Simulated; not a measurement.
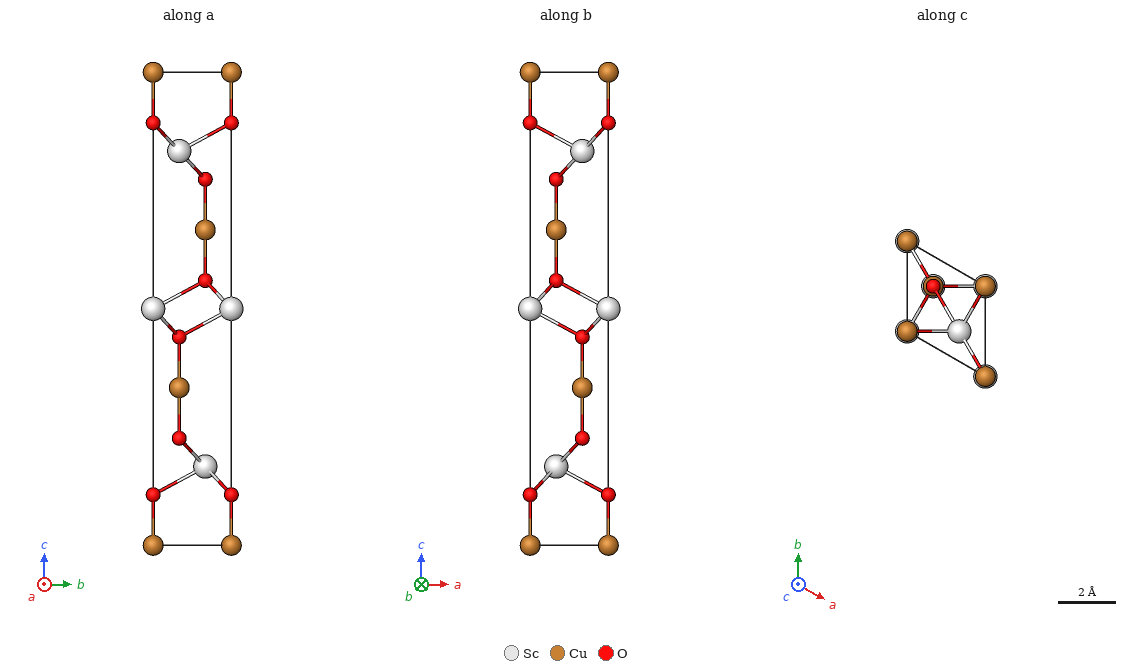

Figure: ball-and-stick view along the a axis, along the b axis and along the c axis. One conventional unit cell is framed, with atoms on its boundary repeated.

The cell is given by a = 3.21 Å, b = 3.21 Å, c = 16.82 Å, α = 90.00°, β = 90.00°, γ = 120.00°.

The composition is ScCuO$_{2}$.

> Which Bravais lattice does it have?

Rhombohedral (trigonal R) lattice; the crystal system is trigonal.

> Give the space group.

R-3m (No. 166), with Sc on 3b, Cu on 3a and O on 6c.

> Name the structure type.

Delafossite (3R) type.

> What are the neighbours of Cu?

Two O in a linear arrangement at about 1.8 Å.

> What is the topology of the bonding, in broad terms?

The bonds build a three-dimensional framework.

Its origin is a structure based on an entry of the Crystallography Open Database. It was relaxed at fixed volume with DFT LDA, scalar-relativistic, plane waves, PAW.

At this level of theory the run's own cell isn't at rest (stretched, at -4 GPa), so its distances can differ from those at equilibrium, the more so the softer the solid.

The LDA fixed-volume relaxation behind this (4 atoms in its input) took 70 s on one thread of Arm Neoverse V1, with a peak memory of 0.49 GiB. Command: `dft run input.yaml --threads 1 --pin off --max-ram 2560MiB --backend cpu --events-out ev --progress --plain --runs-dir out`. The host was shared with other jobs. The program was a development build.
